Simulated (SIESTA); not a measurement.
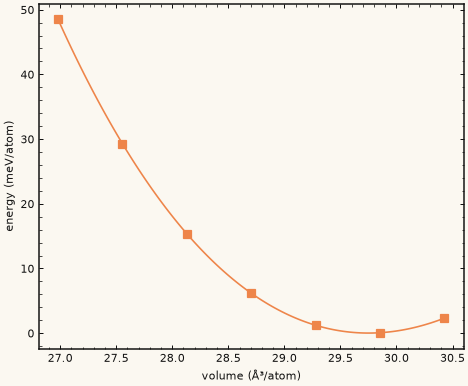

Plotted: energy against volume for SnSb, space group R-3m (No. 166).

Starting cell:
```cif
data_structure
_symmetry_space_group_name_H-M 'P 1'
_symmetry_Int_Tables_number 1
_cell_length_a 4.3537
_cell_length_b 4.3537
_cell_length_c 4.3537
_cell_angle_alpha 59.289
_cell_angle_beta 59.289
_cell_angle_gamma 59.289
_cell_volume 57.41
loop_
_atom_site_label
_atom_site_type_symbol
_atom_site_fract_x
_atom_site_fract_y
_atom_site_fract_z
_atom_site_occupancy
Sb1 Sb 0.50000 0.50000 0.50000 1
Sn1 Sn 0.00000 0.00000 0.00000 1
```

Calculation (SIESTA 5.4.2): DFT in numerical atomic orbitals with pseudopotentials, no spin polarisation; energies at scaled volumes of the given cell, shape and fractions fixed, counted from the fit's minimum, third-order Birch-Murnaghan fit. Level: BLYP with D3(BJ).

k mesh 8×8×8; occupations Fermi–Dirac; smearing width 0.05 eV; potentials PseudoDojo 0.4 standard, converted to PSML; program settings basis DZP, mesh cutoff 500 Ry.

Q: Give the fitted equation-of-state parameters.

A: A third-order Birch–Murnaghan fit gives V0 = 29.75 Å³/atom, B0 = 50.1 GPa and B′ = 4.7.

Limits of the calculation: the atomic fractions, and in a volume scan the shape, are frozen while scaling, which makes layered, chain and framework solids too stiff.

The computed values:

| volume (Å³/atom) | energy (meV/atom) |
| --- | --- |
| 26.98 | 48.51 |
| 27.56 | 29.29 |
| 28.13 | 15.33 |
| 28.70 | 6.21 |
| 29.28 | 1.24 |
| 29.85 | −0.01 |
| 30.43 | 2.32 |

Timing: the BLYP+D3(BJ) equation of state behind this (2 atoms in its input) needed 3.7 min on one thread of Arm Neoverse V1. The host was shared, so the time is rough.
